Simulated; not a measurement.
## Geometry relaxation, with input and output: Si₁₆C₁₅ (charge +1) (part 1 of 3)

- system: Si₁₆C₁₅ (defect cell, 31 atoms in the cell, total charge +1)
- method: DFT LDA, scalar-relativistic, plane waves, PAW, spin-polarised

The structure derives from a Materials Project entry. It belongs to a series of runs on one base structure; here: C vacancy (site b), charge +1, atoms relaxed at the host's cell.

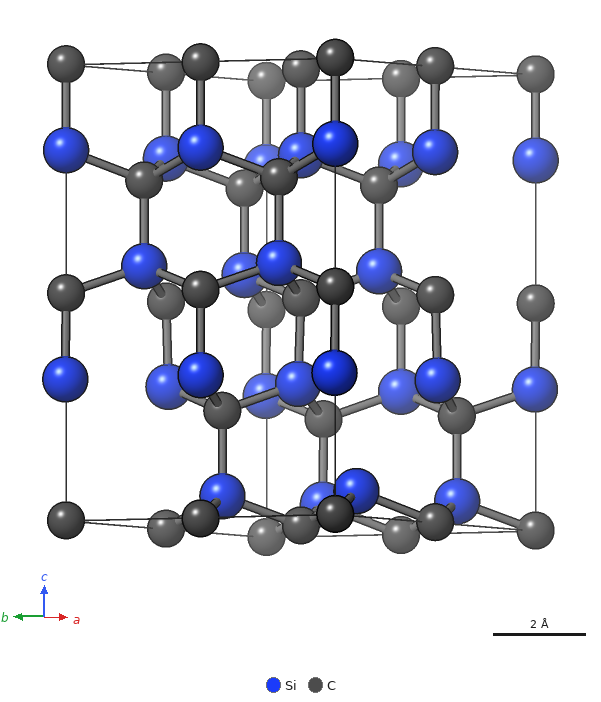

The starting structure (ball-and-stick view of the cell of the calculation, seen at an oblique angle).

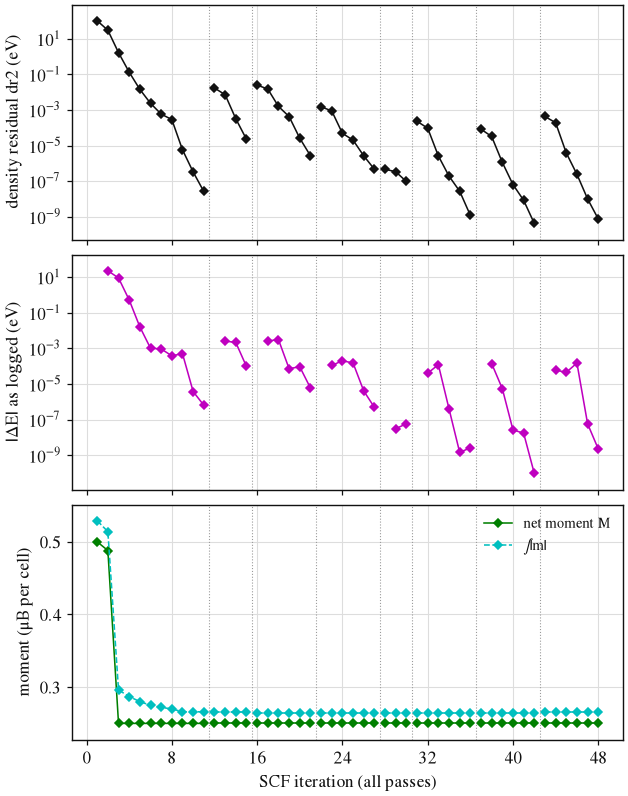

Convergence of the self-consistent field: density residual dr2, size of the energy change and magnetic moment against the SCF iteration. The dotted lines part the SCF passes of the relaxation: geometry steps, rejected trials and re-solves on a re-selected basis. The 8 passes take 3 to 11 iterations each, 48 in all. The net moment goes from 0.5 to 0.2 μB per cell.

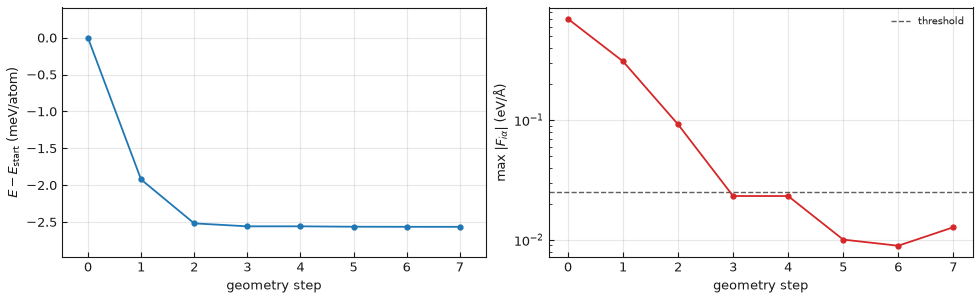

Progress of the relaxation, step by step (the first geometry is step 0 here and step 1 in the log).

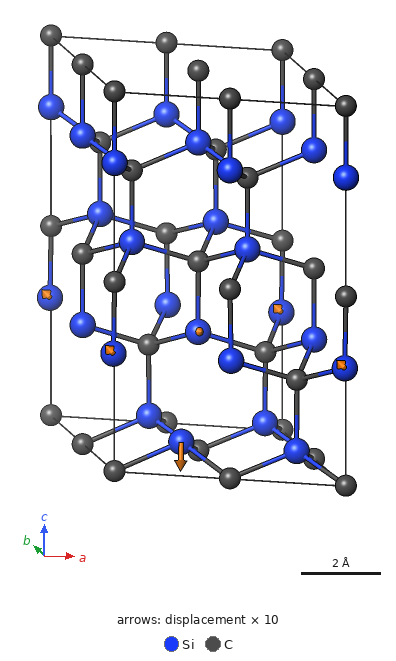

The starting structure with the displacements as orange arrows, magnified 10 times (ball-and-stick view of the cell of the calculation, seen slightly off an axis). The largest move is that of Si1, 0.078 Å. Largest moves by element: Si 0.078 Å, C 0.015 Å. The cell stays as it was. Among the contacts that change: Si1–C28 1.892 → 1.851 Å, Si9–C27 1.892 → 1.865 Å, Si12–C18 1.837 → 1.861 Å, Si13–C31 1.889 → 1.907 Å. Among the angles that change: C28–Si1–C29 107.8° → 111.1°, Si1–C31–Si13 110.3° → 107.5°, Si1–C28–Si16 109.9° → 107.3°. Over 7 geometry steps the energy falls by 2.6 meV per atom. Largest force component: 0.7 eV/Å at the start, 0.013 eV/Å at the end. (Atoms are counted from 1 in the order of the input.)

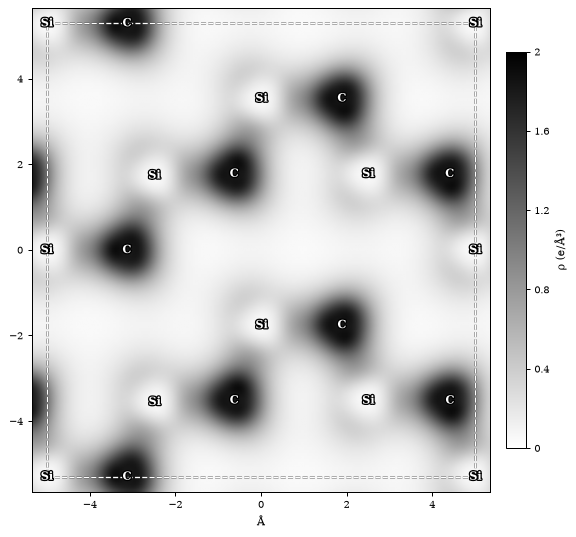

Valence electron density on the (110) plane of the calculation cell. The plane passes through Si and C nuclei. Si–C (1.88 Å): ρ is about 0.89 e/Å³ halfway. Si–C (1.88 Å): ρ is about 0.88 e/Å³ halfway. Away from the nuclei the density in this plane falls to 0.05 e/Å³ at its lowest. The plotted fields are those of the smooth pseudo-waves, so they aren't physical inside the PAW spheres.

The input and output of the run follow.

Input file
```yaml
crystal:
  lattice:
    - [3.0584217931, -5.2973419482, 0.0]
    - [-6.1168435962, 5.7e-09, 0.0]
    - [0.0, 0.0, -10.0121483307]
  atoms:
    - { symbol: Si, position: [0.3364696154, 0.1722644165, 0.0660720594], spin: 0.25 }
    - { symbol: Si, position: [0.8339819514, 0.1684486063, 0.0618102164] }
    - { symbol: Si, position: [0.3327574704, 0.6672541436, 0.0618503955] }
    - { symbol: Si, position: [0.8339878594, 0.6671742394, 0.0618241926] }
    - { symbol: Si, position: [0.1672180893, 0.3340546829, 0.5622824856] }
    - { symbol: Si, position: [0.666581837, 0.3340351464, 0.5622707842] }
    - { symbol: Si, position: [0.1672560466, 0.8346385223, 0.5622513956] }
    - { symbol: Si, position: [0.6670767995, 0.8342843954, 0.5612252408] }
    - { symbol: Si, position: [-0.0039643311, 0.0003213868, 0.3105772184], spin: 0.25 }
    - { symbol: Si, position: [0.503169526, -0.0053929491, 0.3123846305], spin: 0.25 }
    - { symbol: Si, position: [0.0003807083, 0.5009123761, 0.3126757983] }
    - { symbol: Si, position: [0.5022969891, 0.5126121369, 0.3120511888], spin: 0.25 }
    - { symbol: Si, position: [0.4996985734, 0.4997847528, 0.8128559145] }
    - { symbol: Si, position: [1.0002542291, 0.5009126057, 0.8114838089] }
    - { symbol: Si, position: [0.4996629454, 1.0015205485, 0.8128181911] }
    - { symbol: Si, position: [1.0013670438, 1.0014381511, 0.8128367351] }
    - { symbol: C, position: [0.8353354438, 0.1708376068, 0.2489242953] }
    - { symbol: C, position: [0.3303866789, 0.6661087383, 0.2489418041] }
    - { symbol: C, position: [0.8354120393, 0.6659640418, 0.2489271301] }
    - { symbol: C, position: [0.1670413481, 0.3340982922, 0.7505378623] }
    - { symbol: C, position: [0.6666766852, 0.3341379613, 0.7505271241] }
    - { symbol: C, position: [0.1670429818, 0.834476398, 0.7505041861] }
    - { symbol: C, position: [0.6669379543, 0.8342976154, 0.7511492234] }
    - { symbol: C, position: [0.4999221433, 0.5000703845, 0.4995816033] }
    - { symbol: C, position: [1.0003413634, 0.5008955736, 0.499937403] }
    - { symbol: C, position: [0.4999740122, 1.0013102322, 0.4995802818] }
    - { symbol: C, position: [1.0013179109, 1.001368056, 0.4994980691] }
    - { symbol: C, position: [0.000774446, 0.001204769, 1.0014657415] }
    - { symbol: C, position: [0.4998869903, 0.0013206769, 1.0014854202] }
    - { symbol: C, position: [0.0002529295, 0.5009555694, 0.998638476] }
    - { symbol: C, position: [0.4999078289, 0.5003509005, 1.0015380356] }
  host:
    lattice:
      - [3.0584217981, -2.9e-09, 0.0]
      - [-1.5292108966, 2.6486709741, 0.0]
      - [0.0, 0.0, 10.0121483307]
    atoms:
      - { symbol: Si, position: [0.6666666667, 0.3333333333, 0.9378414607] }
      - { symbol: Si, position: [0.3333333333, 0.6666666667, 0.4378414607] }
      - { symbol: Si, position: [0.0, 0.0, 0.6879005828] }
      - { symbol: Si, position: [0.0, 0.0, 0.1879005828] }
      - { symbol: C, position: [0.6666666667, 0.3333333333, 0.7498077819] }
      - { symbol: C, position: [0.3333333333, 0.6666666667, 0.2498077819] }
      - { symbol: C, position: [0.0, 0.0, 0.5004491746] }
      - { symbol: C, position: [0.0, 0.0, 0.0004491746] }
total_charge: 1
basis:
  ecutwfc: 420
  xc_grid: 2
kpoints:
  mp_grid: { grid: [2, 2, 2], shift: [0.0, 0.0, 0.0] }
hamiltonian:
  xc: lda
scf:
  occupations: { method: gaussian, width: 0.01 }
output:
  forces: true
  stress: false
  eigenvalues: true
  populations: true
  charged_corrections:
    defect_position: [0.33333333, 0.16666667, 0.25019222]
    epsilon: [[10.2735, 0.0, 0.0], [0.0, 10.2735, 0.0], [0.0, 0.0, 10.9573]]
  write_density: true
  write_potential: true
  elf: true
  volumetric_format: npy
magnetization:
  spin_polarized: true
relax:
  adjacent_minimum: "off"
  f_tol: 0.025
  max_steps: 45
```

Launched with:
```bash
dft run input.yaml --threads 4 --pin off --max-ram 8192MiB --backend cpu --events-out ev --progress --plain --runs-dir out
```

Output
```
Engine: dft, aarch64-unknown-linux-gnu
Pseudopotentials: kind: paw
Pseudopotential: Si, paw, valence charge 4, recommended cutoff 420 eV (normal), Si.paw
Pseudopotential: C, paw, valence charge 4, recommended cutoff 420 eV (normal), C.paw
Functional definition: SPW92
  exchange = slater_x
  correlation = pw_c
Crystal: 31 atoms, lattice volume = 324.424 Å³
Basis set: ecut = 420 eV, 6339 PW (Γ), exchange–correlation on 90×90×144 points (8 copies of the dense FFT grid, shifted against one another)
Bands: 93, of which v1, the nominal top of the filled ones, is band 62 counted from 1 (61 counted from 0)
Symmetry: 1 space group operations
Space group: P1 (ITA 1), of the structure as read, at distance tolerance 6.9e-5 Å
Magnetic group: BNS 1.1 (UNI 1), of the structure as read, at distance tolerance 6.9e-5 Å
k-points: 8
Non-local potential: Si, projectors of the file, l = 0: 2, l = 1: 2, l = 2: 2
Non-local potential: C, projectors of the file, l = 0: 2, l = 1: 2, l = 2: 1
PAW form: soft (Blöchl's): semilocal exchange-correlation on the pseudo side does not see the compensation charge
PAW frozen core: Si, regenerated for the run's functional, and the local potential with it (the file was generated under x = pbe(κ = 0.804, μ = 0.2195149727645171), c = pbe(β = 0.06672455060314922))
PAW frozen core: C, regenerated for the run's functional, and the local potential with it (the file was generated under x = pbe(κ = 0.804, μ = 0.2195149727645171), c = pbe(β = 0.06672455060314922))
PAW one-centre angular grid: Si, 110 points (default); XC on 64 Gauss nodes
PAW one-centre angular grid: C, 110 points (default); XC on 64 Gauss nodes
Initial density: superposition of atomic densities (chi_scale 0.1, normalization cell)
Starting moments: Σ|m| = 1 μB on 4 of 31 sites
Initial wavefunctions: pseudopotential atomic-orbital guess
Functional: x = slater, c = lda
SCF iter   1: F=—  HF=-13430.046026 eV  |F-HF|=—  |Δ(HF+E_count)|=         —  Δρ=7.88e-2 (↑7.87e-2 ↓7.88e-2)  dr2=1.02e2  dr2_m=1.38e-2  M=0.500 μB ∫|m|=0.529 μB  β_m=0.30  ethr=3.10e-3  ⟨swp⟩=6.0  Hψ=6652  notcnv=0  defer=167
preconditioner: auto → Resta (q_TF=auto, 2.321 Å⁻¹)  ε∞=4.2  [insulator: Δε(μ)=0.040 eV  Ē_g=12.750 eV  σ=0.010 eV  W_gap=1.00  n_scr=66 (ndim 8)  ℏωp=22.9 eV  f_vac=0.000  D(μ)=0.24/eV (n_scr^D=0)  ε∞_Penn≈4.2]
spin=Collinear: Resta preconditioning applied to the charge; magnetization (m = ρ↑ − ρ↓) channel mixes plain (no charge-response kernel on spin).
SCF iter   2: F=—  HF=-13407.501354 eV  |F-HF|=—  |Δ(HF+E_count)|=    2.25e1  Δρ=4.24e-2 (↑4.24e-2 ↓4.24e-2)  dr2=2.98e1  dr2_m=7.58e-3  M=0.488 μB ∫|m|=0.514 μB  β_m=0.30  ethr=3.10e-3  ⟨swp⟩=3.0  Hψ=2927  notcnv=0  defer=386
SCF iter   3: F=—  HF=-13398.663514 eV  |F-HF|=—  |Δ(HF+E_count)|=    8.84e0  Δρ=1.46e-2 (↑1.44e-2 ↓1.46e-2)  dr2=1.65e0  dr2_m=7.02e-3  M=0.250 μB ∫|m|=0.296 μB  β_m=0.30  ethr=3.10e-3  ⟨swp⟩=3.2  Hψ=2781  notcnv=0  defer=386
SCF iter   4: F=—  HF=-13398.144579 eV  |F-HF|=—  |Δ(HF+E_count)|=   5.19e-1  Δρ=3.88e-3 (↑3.75e-3 ↓3.88e-3)  dr2=1.32e-1  dr2_m=3.62e-3  M=0.250 μB ∫|m|=0.287 μB  β_m=0.30  ethr=1.34e-3  ⟨swp⟩=2.4  Hψ=1853  notcnv=0  defer=382
SCF iter   5: F=—  HF=-13398.128500 eV  |F-HF|=—  |Δ(HF+E_count)|=   1.61e-2  Δρ=1.42e-3 (↑1.42e-3 ↓1.41e-3)  dr2=1.43e-2  dr2_m=1.95e-3  M=0.250 μB ∫|m|=0.280 μB  β_m=0.30  ethr=1.08e-4  ⟨swp⟩=3.2  Hψ=2215  notcnv=0  defer=382
SCF iter   6: F=—  HF=-13398.127480 eV  |F-HF|=—  |Δ(HF+E_count)|=   1.02e-3  Δρ=7.88e-4 (↑7.35e-4 ↓7.88e-4)  dr2=2.36e-3  dr2_m=1.06e-3  M=0.250 μB ∫|m|=0.275 μB  β_m=0.30  ethr=1.17e-5  ⟨swp⟩=3.2  Hψ=2129  notcnv=0  defer=382
SCF iter   7: F=—  HF=-13398.128411 eV  |F-HF|=—  |Δ(HF+E_count)|=   9.30e-4  Δρ=5.34e-4 (↑5.26e-4 ↓5.34e-4)  dr2=5.84e-4  dr2_m=5.81e-4  M=0.250 μB ∫|m|=0.272 μB  β_m=0.30  ethr=1.92e-6  ⟨swp⟩=2.4  Hψ=2254  notcnv=0  defer=382
Mixer restart at iter 7: flushing history
spin-set hold released at iteration 7 (site moments contracting): the magnetisation degrees of freedom join the quasi-Newton model from the next iteration; the mixer history was flushed
SCF iter   8: F=—  HF=-13398.128794 eV  |F-HF|=—  |Δ(HF+E_count)|=   3.83e-4  Δρ=3.92e-4 (↑3.92e-4 ↓3.90e-4)  dr2=2.89e-4  dr2_m=3.19e-4  M=0.250 μB ∫|m|=0.270 μB  β_m=0.65  ethr=4.74e-7  ⟨swp⟩=1.3  Hψ=1134  notcnv=0  defer=382
SCF iter   9: F=—  HF=-13398.129299 eV  |F-HF|=—  |Δ(HF+E_count)|=   5.06e-4  Δρ=4.36e-5 (↑3.42e-5 ↓4.36e-5)  dr2=5.79e-6  dr2_m=3.58e-6  M=0.250 μB ∫|m|=0.266 μB  β_m=0.66  ethr=2.35e-7  ⟨swp⟩=2.0  Hψ=2096  notcnv=0  defer=382
SCF iter  10: F=—  HF=-13398.129303 eV  |F-HF|=—  |Δ(HF+E_count)|=   3.80e-6  Δρ=1.57e-5 (↑1.57e-5 ↓1.48e-5)  dr2=3.29e-7  dr2_m=6.19e-7  M=0.250 μB ∫|m|=0.266 μB  β_m=0.83  ethr=4.71e-9  ⟨swp⟩=22.2  Hψ=14897  notcnv=0
SCF iter  11: F=-13398.129304 eV  HF=-13398.129304 eV  |F-HF|=8.50e-9  |Δ(HF+E_count)|=   6.50e-7  Δρ=2.51e-6 (↑2.51e-6 ↓1.70e-6)  dr2=2.64e-8  dr2_m=9.14e-9  M=0.250 μB ∫|m|=0.266 μB  ethr=2.68e-10  ⟨swp⟩=8.9  Hψ=8348  notcnv=0
SCF 1 converged in 11 iterations: F = -13398.129304 eV  dr2 = 2.64e-8
  greatest PAW one-centre occupation: 0.647 electrons in one spin orbital (limit 2), on the C atom at site 17 (counted from 0), in its partial waves of l = 0
relax step   1: F+E_penalty+E_count = -13398.12930379 eV  Δ(F+E_penalty+E_count) = +0.000e0 eV  max|allowed force component| = 7.005e-1 eV/Å  Δτ_max = 0.0000 Å  (11 SCF iters, dr2 threshold 1.56e-5 eV, accepted)
Initial density: handed on by an earlier stage of this run
Starting moments: Σ|m| = 1 μB on 4 of 31 sites; this step starts from the density that it was given
Initial wavefunctions: those handed on with the density
iter 1 solved again at ethr=1.40e-5 eV; its pass at ethr=3.10e-3 eV (dr2=1.72e-2 eV) is discarded
SCF iter   1: F=—  HF=-13398.193727 eV  |F-HF|=—  |Δ(HF+E_count)|=         —  Δρ=8.92e-4 (↑8.92e-4 ↓8.68e-4)  dr2=1.70e-2  dr2_m=1.87e-5  M=0.250 μB ∫|m|=0.266 μB  β_m=0.30  ethr=1.40e-5  ⟨swp⟩=2.0  Hψ=4331  notcnv=0  defer=365
preconditioner: auto → Resta (q_TF=auto, 2.321 Å⁻¹)  ε∞=4.9  [insulator: Δε(μ)=0.035 eV  Ē_g=11.634 eV  σ=0.010 eV  W_gap=0.99  n_scr=66 (ndim 8)  ℏωp=22.9 eV  f_vac=0.000  D(μ)=0.65/eV (n_scr^D=0)  ε∞_Penn≈4.9]
spin=Collinear: Resta preconditioning applied to the charge; magnetization (m = ρ↑ − ρ↓) channel mixes plain (no charge-response kernel on spin).
SCF iter   2: F=—  HF=-13398.191148 eV  |F-HF|=—  |Δ(HF+E_count)|=   2.58e-3  Δρ=6.14e-4 (↑6.14e-4 ↓5.98e-4)  dr2=7.18e-3  dr2_m=1.04e-5  M=0.250 μB ∫|m|=0.266 μB  β_m=0.58  ethr=1.38e-5  ⟨swp⟩=1.6  Hψ=1138  notcnv=0  defer=365
SCF iter   3: F=—  HF=-13398.189005 eV  |F-HF|=—  |Δ(HF+E_count)|=   2.14e-3  Δρ=1.43e-4 (↑1.43e-4 ↓1.40e-4)  dr2=3.20e-4  dr2_m=6.01e-7  M=0.250 μB ∫|m|=0.266 μB  β_m=0.66  ethr=5.84e-6  ⟨swp⟩=3.0  Hψ=1934  notcnv=0  defer=365
SCF iter   4: F=-13398.188895 eV  HF=-13398.188908 eV  |F-HF|=1.32e-5  |Δ(HF+E_count)|=   9.69e-5  Δρ=3.55e-5 (↑3.49e-5 ↓3.55e-5)  dr2=2.26e-5  dr2_m=2.67e-8  M=0.250 μB ∫|m|=0.266 μB  ethr=2.49e-8  ⟨swp⟩=17.8  Hψ=14212  notcnv=0
SCF 2 converged in 4 iterations: F = -13398.188895 eV  dr2 = 2.26e-5
[... from here on the iterations of each SCF are left out, up to the last one ...]
relax step   2: F+E_penalty+E_count = -13398.18889506 eV  Δ(F+E_penalty+E_count) = -5.959e-2 eV  max|allowed force component| = 3.098e-1 eV/Å  Δτ_max = 0.0419 Å  (4 SCF iters, dr2 threshold 3.07e-5 eV, accepted)
preconditioner: auto → Kerker (q_TF=auto, 2.321 Å⁻¹)  [metal: Δε(μ)=0.006 eV  Ē_g=11.636 eV  σ=0.010 eV  W_gap=0.31  n_scr=66 (ndim 8)  ℏωp=22.9 eV  f_vac=0.000  D(μ)=17.65/eV (n_scr^D=148)]
spin=Collinear: Kerker preconditioning applied to the charge; magnetization (m = ρ↑ − ρ↓) channel mixes plain (no charge-response kernel on spin).
SCF 3 converged in 6 iterations: F = -13398.207356 eV  dr2 = 2.69e-6
relax step   3: F+E_penalty+E_count = -13398.20735581 eV  Δ(F+E_penalty+E_count) = -1.846e-2 eV  max|allowed force component| = 9.225e-2 eV/Å  Δτ_max = 0.0202 Å  (6 SCF iters, dr2 threshold 6.00e-6 eV, accepted)
preconditioner: auto → Kerker (q_TF=auto, 2.321 Å⁻¹)  [metal: Δε(μ)=0.010 eV  Ē_g=11.639 eV  σ=0.010 eV  W_gap=0.49  n_scr=66 (ndim 8)  ℏωp=22.9 eV  f_vac=0.000  D(μ)=15.10/eV (n_scr^D=134)]
spin=Collinear: Kerker preconditioning applied to the charge; magnetization (m = ρ↑ − ρ↓) channel mixes plain (no charge-response kernel on spin).
SCF 4 converged in 6 iterations: F = -13398.208606 eV  dr2 = 4.69e-7
relax step   4: F+E_penalty+E_count = -13398.20860586 eV  Δ(F+E_penalty+E_count) = -1.250e-3 eV  max|allowed force component| = 2.329e-2 eV/Å  Δτ_max = 0.0142 Å  (6 SCF iters, dr2 threshold 7.55e-7 eV, accepted)
preconditioner: auto → Kerker (q_TF=auto, 2.321 Å⁻¹)  [metal: Δε(μ)=0.010 eV  Ē_g=11.639 eV  σ=0.010 eV  W_gap=0.49  n_scr=66 (ndim 8)  ℏωp=22.9 eV  f_vac=0.000  D(μ)=15.23/eV (n_scr^D=134)]
spin=Collinear: Kerker preconditioning applied to the charge; magnetization (m = ρ↑ − ρ↓) channel mixes plain (no charge-response kernel on spin).
SCF 5 converged in 3 iterations: F = -13398.208606 eV  dr2 = 9.63e-8
relax step   5: F+E_penalty+E_count = -13398.20860609 eV  Δ(F+E_penalty+E_count) = -2.227e-7 eV  max|allowed force component| = 2.328e-2 eV/Å  Δτ_max = 0.0000 Å  (3 SCF iters, accepted)
preconditioner: auto → Resta (q_TF=auto, 2.321 Å⁻¹)  ε∞=4.9  [insulator: Δε(μ)=0.013 eV  Ē_g=11.640 eV  σ=0.010 eV  W_gap=0.61  n_scr=66 (ndim 8)  ℏωp=22.9 eV  f_vac=0.000  D(μ)=12.85/eV (n_scr^D=98)  ε∞_Penn≈4.9]
spin=Collinear: Resta preconditioning applied to the charge; magnetization (m = ρ↑ − ρ↓) channel mixes plain (no charge-response kernel on spin).
SCF 6 converged in 6 iterations: F = -13398.208768 eV  dr2 = 1.22e-9
relax step   6: F+E_penalty+E_count = -13398.20876804 eV  Δ(F+E_penalty+E_count) = -1.620e-4 eV  max|allowed force component| = 1.008e-2 eV/Å  Δτ_max = 0.0024 Å  (6 SCF iters, accepted)
preconditioner: auto → Resta (q_TF=auto, 2.321 Å⁻¹)  ε∞=4.9  [insulator: Δε(μ)=0.016 eV  Ē_g=11.639 eV  σ=0.010 eV  W_gap=0.73  n_scr=66 (ndim 8)  ℏωp=22.9 eV  f_vac=0.000  D(μ)=10.22/eV (n_scr^D=72)  ε∞_Penn≈4.9]
spin=Collinear: Resta preconditioning applied to the charge; magnetization (m = ρ↑ − ρ↓) channel mixes plain (no charge-response kernel on spin).
SCF 7 converged in 6 iterations: F = -13398.208805 eV  dr2 = 4.25e-10
relax step   7: F+E_penalty+E_count = -13398.20880497 eV  Δ(F+E_penalty+E_count) = -3.693e-5 eV  max|allowed force component| = 8.957e-3 eV/Å  Δτ_max = 0.0014 Å  (6 SCF iters, accepted)
```

The LDA relaxation behind this (31 atoms in its input) needed 2.3 min of wall time on 4 threads of Arm Neoverse N1, with a peak memory of 1.2 GiB. The machine was shared, and the program was a development build.
